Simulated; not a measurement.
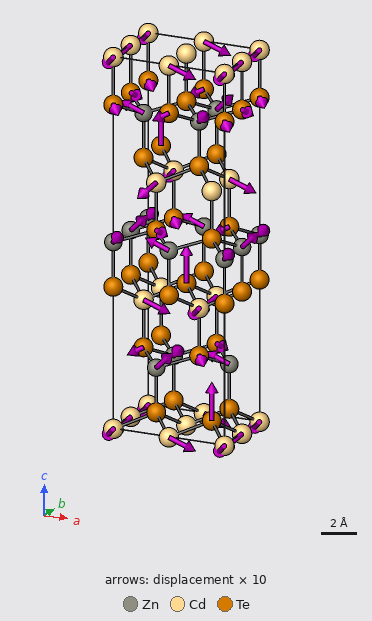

A relaxation of a defect cell of composition Zn₃Cd₄Te₈ (cell charge −2). The starting structure is drawn; purple arrows show the displacements, magnified 10 times.

The picture is a ball-and-stick view of the conventional cell (3 times the calculation's cell), seen slightly off an axis. Lengths and directions refer to the drawn axes.

Case: Zn vacancy, atoms relaxed.

Theory: DFT PBEsol, scalar-relativistic, plane waves, PAW.

Input
```yaml
crystal:
  lattice:
    - [4.4298956842, -7.6728043973, 0.0]
    - [8.8597913685, 0.0, 0.0]
    - [4.4298956842, -2.5576014658, 7.2861427087]
  atoms:
    - { symbol: Zn, position: [0.4993369909, 0.4993369909, 0.5019890274] }
    - { symbol: Zn, position: [0.9993369909, 0.9993369909, 0.5019890274] }
    - { symbol: Zn, position: [0.4993369909, 0.9993369909, 0.5019890274] }
    - { symbol: Cd, position: [0.5016288843, 0.0016288843, 0.995113347] }
    - { symbol: Cd, position: [0.0016288843, 0.0016288843, 0.995113347] }
    - { symbol: Cd, position: [0.5016288843, 0.5016288843, 0.995113347] }
    - { symbol: Cd, position: [0.0016288843, 0.5016288843, 0.995113347] }
    - { symbol: Te, position: [0.6295786815, 0.1295786815, 0.6112639556] }
    - { symbol: Te, position: [0.1295786815, 0.1295786815, 0.6112639556] }
    - { symbol: Te, position: [0.6295786815, 0.6295786815, 0.6112639556] }
    - { symbol: Te, position: [0.1295786815, 0.6295786815, 0.6112639556] }
    - { symbol: Te, position: [0.1194554433, 0.6194554433, 0.14163367] }
    - { symbol: Te, position: [0.6194554433, 0.6194554433, 0.14163367] }
    - { symbol: Te, position: [0.1194554433, 0.1194554433, 0.14163367] }
    - { symbol: Te, position: [0.6194554433, 0.1194554433, 0.14163367] }
total_charge: -2
basis:
  ecutwfc: 420
kpoints:
  mp_grid: { grid: [3, 3, 4] }
hamiltonian:
  xc: pbesol
scf:
  occupations: { method: gaussian, width: 0.05 }
output:
  forces: true
  stress: true
  eigenvalues: true
relax:
  adjacent_minimum: "off"
  f_tol: 0.02
  max_steps: 50
```

Launched with:
```bash
dft run input.yaml --threads 4 --pin off --max-ram 9216MiB --backend cpu --events-out ev --progress --plain --runs-dir out
```

Q: What did the optimiser do to the structure, and how much energy did it gain?

A: The energy falls by 0.518 eV per cell of the calculation in 3 accepted moves (4 points after the start). The largest force component goes from 0.68 to 0.02 eV/Å. 1 step only repeated the SCF at the same geometry. The atom that moves furthest is Te12 (0.23 Å along +c). Largest moves by element: Te 0.23 Å, Cd 0.18 Å, Zn 0.16 Å. The lattice vectors keep their values. Among the contacts that change: Zn1–Te8 2.679 → 2.791 Å, Zn1–Te13 2.626 → 2.717 Å, Cd5–Te14 2.771 → 2.857 Å, Zn1–Te10 2.679 → 2.633 Å. Among the angles between lasting bonds that change: Te11–Cd7–Te12 112.7° → 125.4°, Te10–Zn1–Te11 111.6° → 122.0°, Cd5–Te12–Cd6 106.1° → 97.3°.

Limits of the set-up: the cell is charged, on a uniform background, and energies carry no finite-size correction.

Run time: the PBEsol relaxation behind this (15 atoms in its input) needed 2.8 min of wall time on 4 threads of Arm Neoverse V2, with a peak memory of 2.1 GiB. The host was shared with other jobs. The program was a development build.
